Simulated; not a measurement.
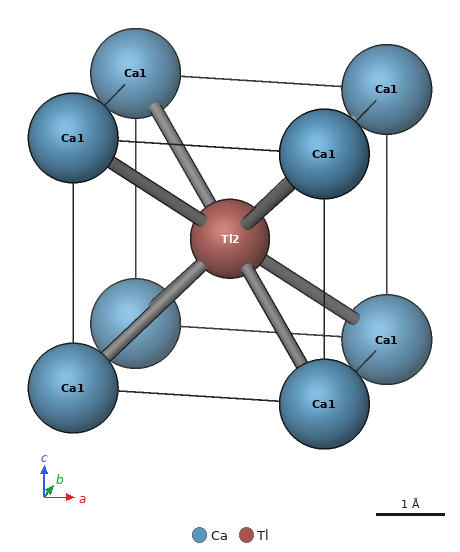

This is a symmetric starting cell of CaTl. Style: ball-and-stick. Shown: the cell of the calculation, slightly off an axis.

Computed with DFT PBE, scalar-relativistic, plane waves, PAW. Set-up: plane-wave cutoff 420 eV; k-point mesh 12 × 12 × 12; occupations gaussian; smearing width 0.1 eV; no spin polarisation.

Change: All lengths are scaled by −4.0 % (volume −11.5 %), the atoms keeping their fractional coordinates. No relaxation follows. The starting cell wasn't computed here and needn't be at equilibrium, so pressure and forces aren't due to the change alone.

The input:
```yaml
crystal:
  lattice:
    - [3.6935047, 0.0, 0.0]
    - [0.0, 3.6935047, 0.0]
    - [0.0, 0.0, 3.6935047]
  atoms:
    - { symbol: Ca, position: [0.0, 0.0, 0.0] }
    - { symbol: Tl, position: [0.5, 0.5, 0.5] }
basis:
  ecutwfc: 420
kpoints:
  mp_grid: { grid: [12, 12, 12] }
hamiltonian:
  xc: pbe
scf:
  occupations: { method: gaussian, width: 0.1 }
output:
  forces: true
  stress: true
  eigenvalues: true
```

Launched with:
```bash
dft run input.yaml --threads 1 --pin off --max-ram 1331MiB --backend cpu --events-out ev --progress --plain --runs-dir out
```

Q: What is the effect?

A: The pressure is 7.5 GPa (not all of it need come from the change, since the unchanged cell can be under pressure at this level too). All forces vanish by symmetry. Near-neighbour distances before and after: Ca–Tl 3.332 → 3.199 Å. The space group stays Pm-3m (No. 221).

Drawn alike, the variant:

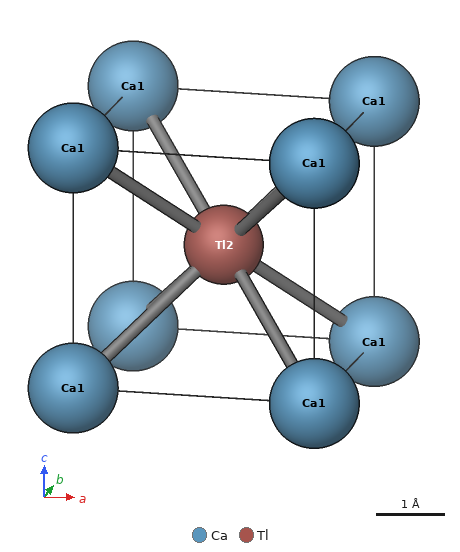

Timing: the PBE single point behind this (2 atoms in its input) took 4.4 s of wall time on one thread (processor not recorded). The program was a development build.
